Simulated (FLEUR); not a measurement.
# A series of single points on CsH

System: CsH (2 atoms in the cell).
Method: Kohn-Sham DFT of a periodic cell, PBE, all-electron, no spin polarisation (FLEUR MaX-R8.1 (later development tree)).

The 7 runs differ only in the geometry, by an even scaling of the cell at fixed fractional positions. The structure derives from a Materials Project entry.

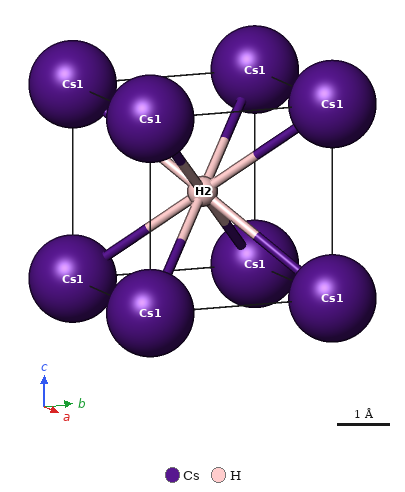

Figure 1. The structure of run 4 (ball-and-stick view of the cell of the calculation, seen slightly off an axis; atoms are numbered from 1 in the order of the input).

**Input of run 4**
```
<?xml version="1.0" encoding="UTF-8" standalone="no"?>
<fleurInput fleurInputVersion="0.39">
   <comment>
      CsH                                                                                                 
   </comment>
   <calculationSetup>
      <cutoffs Kmax="3.8" Gmax="11.8" GmaxXC="11.8" numbands="0"/>
      <scfLoop itmax="60" minDistance="0.00001" maxIterBroyd="15" imix="Anderson" alpha="0.05" precondParam="0.0" spinf="2.0" sdNocoIR="T"/>
      <coreElectrons ctail="T" frcor="F" kcrel="0" coretail_lmax="0"/>
      <xcFunctional name="pbe" relativisticCorrections="F"/>
      <magnetism jspins="1"/>
      <soc l_soc="F" theta="0.0" phi="0.0" spav="F"/>
      <expertModes spex="0" secvar="F"/>
      <geometryOptimization l_f="T" forcealpha="1.0" forcemix="BFGS" epsdisp="0.0005" epsforce="0.0002"/>
      <ldaU l_linMix="F" mixParam="0.05" spinf="1.0"/>
   </calculationSetup>
   <cell>
      <bzIntegration valenceElectrons="20.0" mode="hist" fermiSmearingEnergy="0.00183747">
         <kPointListSelection listName="default-1"/>
         <!-- k-points included here -->
         <xi:include xmlns:xi="http://www.w3.org/2001/XInclude" href="kpts.xml"> </xi:include>
      </bzIntegration>
      <!-- symmetry operations included here -->
      <xi:include xmlns:xi="http://www.w3.org/2001/XInclude" href="sym.xml"> </xi:include>
      <bulkLattice scale="1.0">
         <bravaisMatrix>
            <row-1>    7.2157463724337436     0.0000000000000000     0.0000000000000000</row-1>
            <row-2>    0.0000000000000000     7.2157463724337436     0.0000000000000000</row-2>
            <row-3>    0.0000000000000000     0.0000000000000000     7.2157463724337436</row-3>
         </bravaisMatrix>
      </bulkLattice>
   </cell>
   <atomSpecies>
      <species name="Cesium (Cs)" element="Cs" atomicNumber="55">
         <mtSphere radius="2.66" gridPoints="879" logIncrement="0.015"/>
         <atomicCutoffs lmax="11" lnonsphr="8"/>
         <electronConfig flipSpins="F">
            <coreConfig>(1s1/2) (2s1/2) (2p1/2) (2p3/2) (3s1/2) (3p1/2) (3p3/2) (4s1/2) (3d3/2) (3d5/2) (4p1/2) (4p3/2)</coreConfig>
            <valenceConfig>(5s1/2) (4d3/2) (4d5/2) (5p1/2) (5p3/2) (6s1/2)</valenceConfig>
            <stateOccupation state="(6s1/2)" spinUp="0.500000" spinDown="0.500000"/>
         </electronConfig>
         <energyParameters s="6" p="5" d="4" f="4"/>
         <lo type="SCLO" l="0" n="5" eDeriv="0"/>
         <lo type="HELO" l="1" n="6" eDeriv="0"/>
         <lo type="HELO" l="1" n="6" eDeriv="1"/>
         <lo type="HELO" l="2" n="5" eDeriv="0"/>
         <lo type="HELO" l="2" n="5" eDeriv="1"/>
         <lo type="SCLO" l="3" n="4" eDeriv="2"/>
      </species>
      <species name="Hydrogen (H)" element="H" atomicNumber="1">
         <mtSphere radius="2.66" gridPoints="879" logIncrement="0.01"/>
         <atomicCutoffs lmax="11" lnonsphr="8"/>
         <electronConfig flipSpins="F">
            <coreConfig></coreConfig>
            <valenceConfig>(1s1/2)</valenceConfig>
            <stateOccupation state="(1s1/2)" spinUp="0.500000" spinDown="0.500000"/>
         </electronConfig>
         <energyParameters s="1" p="2" d="3" f="4"/>
         <lo type="SCLO" l="0" n="1" eDeriv="2"/>
         <lo type="SCLO" l="1" n="2" eDeriv="2"/>
      </species>
   </atomSpecies>
   <atomGroups>
      <atomGroup species="Cesium (Cs)">
         <relPos label="                   1">.0000000000 .0000000000 .0000000000</relPos>
         <force calculate="T" relaxXYZ="TTT"/>
      </atomGroup>
      <atomGroup species="Hydrogen (H)">
         <relPos label="                   2">1.000/2.000 1.000/2.000 1.000/2.000</relPos>
         <force calculate="T" relaxXYZ="TTT"/>
      </atomGroup>
   </atomGroups>
   <output dos="F" band="F" slice="F">
      <checks vchk="F" cdinf="F"/>
      <bandDOS minEnergy="-.5*Htr" maxEnergy="0.5*Htr" sigma="0.015" storeEVData="T"/>
      <vacuumDOS vacdos="F" integ="F" star="F" nstars="0" locx1="0.0" locy1="0.0" locx2="0.0" locy2="0.0" nstm="0" tworkf="0.0"/>
      <unfoldingBand unfoldBand="F" supercellX="1" supercellY="1" supercellZ="1"/>
      <plotting iplot="0" polar="F">
         <plot TwoD="T" vec1="  1.0  0.0  0.0" vec2="  0.0  1.0  0.0" vec3="  0.0  0.0  1.0" zero="  0.0  0.0  0.0" file="plot"/>
      </plotting>
      <chargeDensitySlicing numkpt="0" minEigenval="0.0" maxEigenval="0.0" nnne="0" pallst="F"/>
      <specialOutput eonly="F"/>
      <moessbauerParams electricFieldGradient="T" isomerShift="T" coreHyperfine="T" valenceHyperfine="T"/>
      <magneticCircularDichroism mcd="F" energyLo="-10.0" energyUp="0.0"/>
   </output>
  <!-- We include the file relax.xml here to enable relaxations (see documentation) -->
  <xi:include xmlns:xi="http://www.w3.org/2001/XInclude" href="relax.xml"> <xi:fallback/> </xi:include>
</fleurInput>
```

Command:
```bash
inpgen -f crystal.txt -profile fastHighL; fleur_MPI
```

Lattice vectors (Å) and fractional positions of run 4:
```
   3.818409    0.000000    0.000000
   0.000000    3.818409    0.000000
   0.000000    0.000000    3.818409
Cs  0.000000  0.000000  0.000000
H   0.500000  0.500000  0.500000
```

Run 6 has the same physical settings and fractional positions; its lattice vectors (Å) are:
```
   3.868657    0.000000    0.000000
   0.000000    3.868657    0.000000
   0.000000    0.000000    3.868657
```

**Results, with one run withheld**

| run | volume per atom (Å³) | free energy per atom, from the lowest run given (meV) | gap on the mesh (eV) |
| --- | --- | --- | --- |
| 1 | 26.166 | 9.34 | 3.20 |
| 2 | 26.723 | 5.39 | 3.19 |
| 3 | 27.280 | 2.61 | 3.13 |
| 4 | 27.837 | 0.83 | 3.08 |
| 5 | 28.393 | 0.00 | 3.02 |
| 6 | 28.950 | ? | ? |
| 7 | 29.507 | 0.75 | 2.92 |

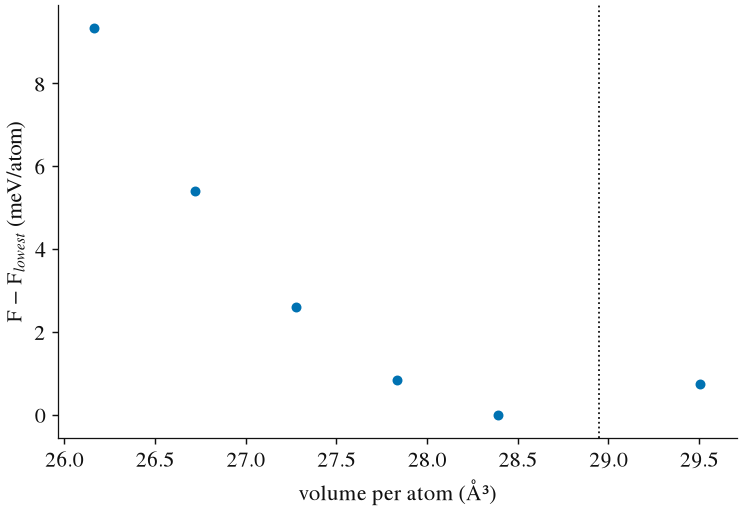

Figure 2. Free energy per atom of the runs given; the dotted line marks run 6.

What should run 6 give?

A cubic polynomial in V^(−2/3) (the Birch–Murnaghan form), fitted to the 6 runs given, misses them by at most 0.01 meV per atom. With x = V^(−2/3) − 0.10946 Å⁻², it reads F = 1.4275 + 1131.4 x + 2.1029e+05 x² + 3.3133e+05 x³ (meV per atom). At run 6 it gives 0.00 meV per atom, and the run itself gives 0.01. The fit has its minimum at 28.670 Å³ per atom, where V d²F/dV² gives 11.8 GPa: the bulk modulus at this level, since symmetry fixes the shape and the positions. The gap on the mesh goes, without turning, from 3.20 eV in run 1 to 2.92 eV in run 7; run 6 has 2.97 eV. These are gaps of this functional on this mesh, which can miss the band edges; they aren't the measured gap.

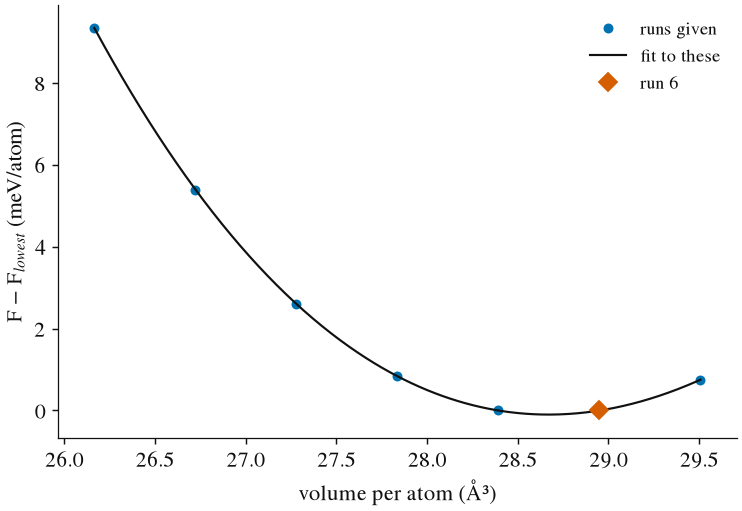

Figure 3. The fit and the withheld run.

**End of the output (run 6)**
```
[...]

 Iteration:     7   Distance:       0.07300882 me/bohr^3
Nuclear radius smaller than smallest radial mesh point for atom type 2 -- skipping its core isomer shift
Nuclear radius smaller than smallest radial mesh point for atom type 2 -- skipping its isomer shift

 Iteration:     8   Distance:       0.03769602 me/bohr^3
Nuclear radius smaller than smallest radial mesh point for atom type 2 -- skipping its core isomer shift
Nuclear radius smaller than smallest radial mesh point for atom type 2 -- skipping its isomer shift

 Iteration:     9   Distance:       0.01342705 me/bohr^3
Nuclear radius smaller than smallest radial mesh point for atom type 2 -- skipping its core isomer shift
Nuclear radius smaller than smallest radial mesh point for atom type 2 -- skipping its isomer shift

 Iteration:    10   Distance:       0.00164662 me/bohr^3
Nuclear radius smaller than smallest radial mesh point for atom type 2 -- skipping its core isomer shift
Nuclear radius smaller than smallest radial mesh point for atom type 2 -- skipping its isomer shift

 Iteration:    11   Distance:       0.00317196 me/bohr^3
Nuclear radius smaller than smallest radial mesh point for atom type 2 -- skipping its core isomer shift
Nuclear radius smaller than smallest radial mesh point for atom type 2 -- skipping its isomer shift

 Iteration:    12   Distance:       0.00061991 me/bohr^3
Nuclear radius smaller than smallest radial mesh point for atom type 2 -- skipping its core isomer shift
Nuclear radius smaller than smallest radial mesh point for atom type 2 -- skipping its isomer shift

 Iteration:    13   Distance:       0.00051265 me/bohr^3
Nuclear radius smaller than smallest radial mesh point for atom type 2 -- skipping its core isomer shift
Nuclear radius smaller than smallest radial mesh point for atom type 2 -- skipping its isomer shift

 Iteration:    14   Distance:       0.00000696 me/bohr^3

 ********************************************************************
 Run finished successfully
 Stop message:
   all done
 ********************************************************************
```

Wall time of the runs with 2 atoms in the input: PBE equation of state (6 runs), 17 to 18 s each; PBE single point, 28 s. They ran on one thread of AMD EPYC 9R14 (Zen 4). Each time covers all that its run computed. The hosts were shared with other jobs.
